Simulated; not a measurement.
**PdAu3: densities and their changes**

Space group Pm-3m; the calculation finds a residual pressure of about 4 GPa at this fixed cell. The cell comes from a database of computed structures, not from a measurement.

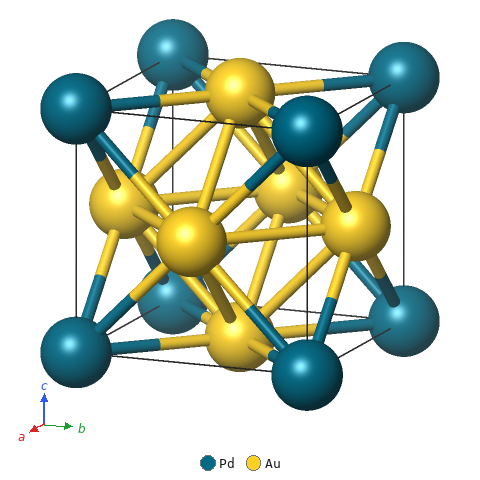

The conventional cell.

The calculation's input:

```
crystal:
  lattice:
    - [4.07108259, 0.0, 0.0]
    - [0.0, 4.07108259, 0.0]
    - [0.0, 0.0, 4.07108259]
  atoms:
    - { symbol: Pd, position: [0.0, 0.0, 0.0] }
    - { symbol: Au, position: [0.0, 0.5, 0.5] }
    - { symbol: Au, position: [0.5, 0.0, 0.5] }
    - { symbol: Au, position: [0.5, 0.5, 0.0] }
basis:
  ecutwfc: 420
  fft_grid_basis: typed
kpoints:
  mp_grid: { grid: [8, 8, 8] }
hamiltonian:
  xc: pbe
  pseudopotentials: { kind: paw }
scf:
  occupations: { method: gaussian, width: 0.05 }
output:
  forces: true
  stress: true
  eigenvalues: true
  bader: true
  write_density: true
  volumetric_format: npy
  elf: true
```

Command:

```sh
dft run input.yaml --threads 1 --pin off --max-ram 2560MiB --backend cpu --events-out ev --progress --plain --runs-dir out
```

The picture shows the conventional cell (a = 4.07 Å, b = 4.07 Å, c = 4.07 Å, α = 90.00°, β = 90.00°, γ = 90.00°).

All numbers below come from an electronic-structure code, DFT PBE, scalar-relativistic, plane waves, PAW.

Core electrons are frozen (PAW), so the maps are meaningful between the atoms, not at the nuclei.

### 1. Bonding charge

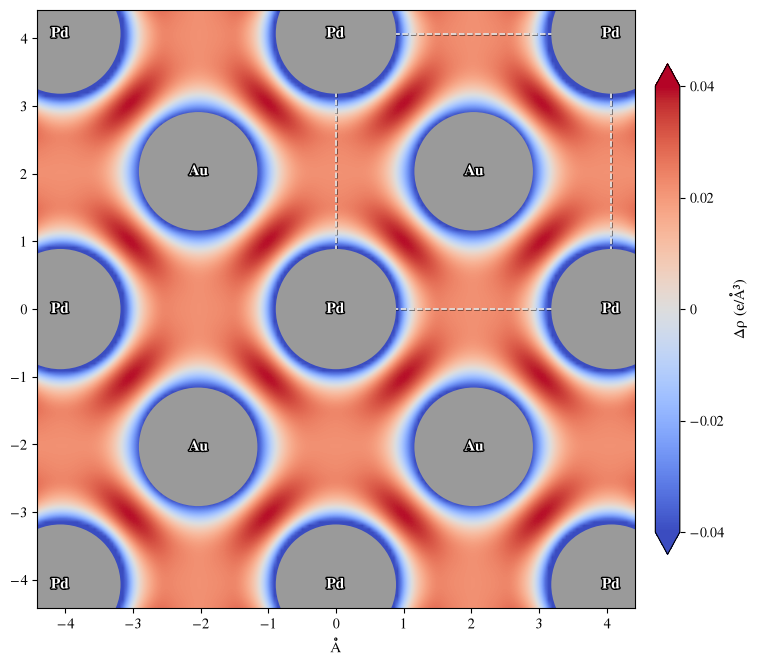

Density of the crystal less the sum of free-atom densities: a map on the (100) plane of the conventional cell, with grey discs over the atomic cores. Cores are masked to 0.9 Å (Pd) and 0.9 Å (Au).

**Where does charge go when the atoms form this crystal?**

Au–Au (2.88 Å): Δρ is +0.04 e/Å³ at the midpoint (this contact isn't in the plane drawn).
Au–Pd (2.88 Å): Δρ is +0.04 e/Å³ at the midpoint.
Over the whole cell, outside the masked cores, the largest gain, 0.04 e/Å³, lies 1.6 Å from a palladium nucleus and 1.8 Å from a gold one, and the largest loss lies at the edge of the masked core of Pd.
The rearranged charge, half the integral of |Δρ|, is about 0.28 e an atom.

### 2. One group of states

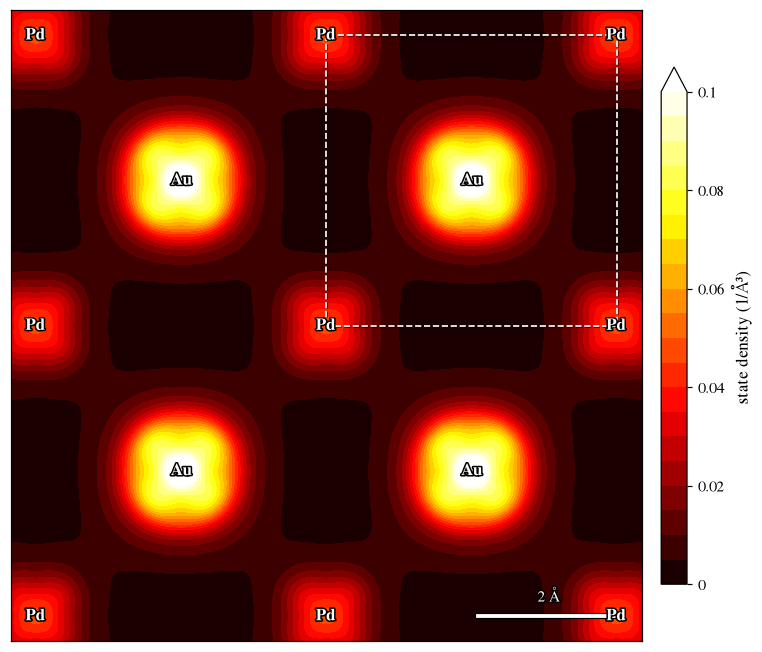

Density of the Kohn–Sham states from −5.9 to −3.0 eV about the Fermi level (the middle third of the occupied valence band), scaled to one electron a cell: a map on the (100) plane of the conventional cell.

**Describe these states.**

Löwdin projections on the PAW files' atomic orbitals give Au 5d (85 %) and Pd 4d (10 %). In space (atomic cells sized by Bader volumes) the density divides as Au about 90 % and Pd about 10 %.

### 3. Moving an atom

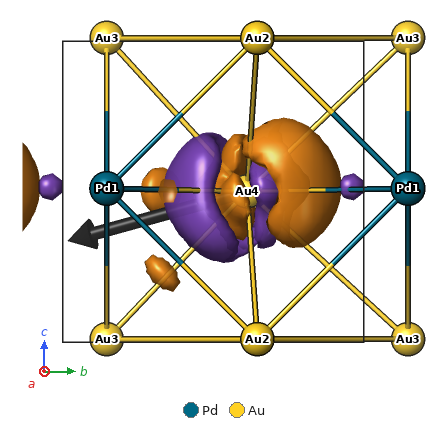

Au4 was moved by 0.15 Å roughly along [−1 −2 −1] in the axes of the cell drawn (arrow, not to scale). Change of the density less the rigid motion of the neutral atom's own density: orange surfaces at +0.01 and purple ones at −0.01 e/Å³, in the cell of the calculation (origin moved) seen along the a axis.

**How do the electrons respond beyond following the atom?**

About 0.09 e is rearranged in the cell. Outside the cores the largest gain lies at the edge of the masked core of Au, and the largest loss lies there too, on other sides.

**How much does the computed force on the atom change?**

The force on it changes by 1.13 eV/Å along the move, against it: a stiffness of about 7.5 eV/Å² for this sublattice shift.

### 4. Change of volume

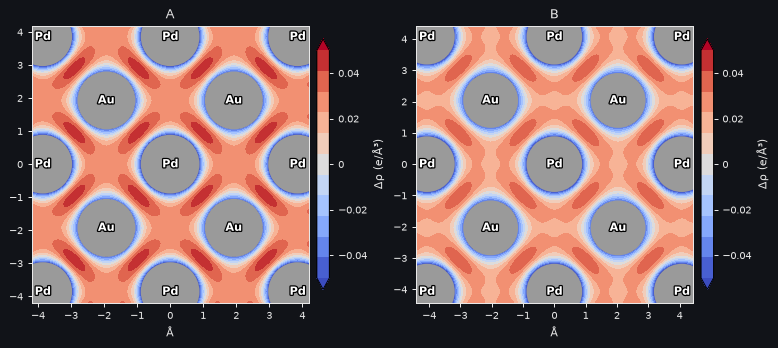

PdAu3: deformation density on the (001) plane of the conventional cell at two volumes, with the same fractional coordinates and one colour scale. Grey discs cover the cores.

**Which panel is the larger cell, by how much, and what changes?**

B is the larger cell: A has 85 % of the volume of B. From B to A, Au–Pd goes from 2.88 to 2.73 Å, and Δρ at its midpoint from +0.04 to +0.05 e/Å³. The pressure is 4 GPa in B and 46 GPa in A. The rearranged charge is 0.28 e an atom in B and 0.28 e in A.

### 5. Putting it together

The two pressures give a mean stiffness −ΔP/Δln V of about 262 GPa over this range, with the atoms held at their fractional positions.

Timing: 4 timed runs behind this (inputs of 4 atoms) took 9.3 s to 2.6 min of wall time each, on one thread of Arm Neoverse N1. The hosts were shared, and the program was a development build.
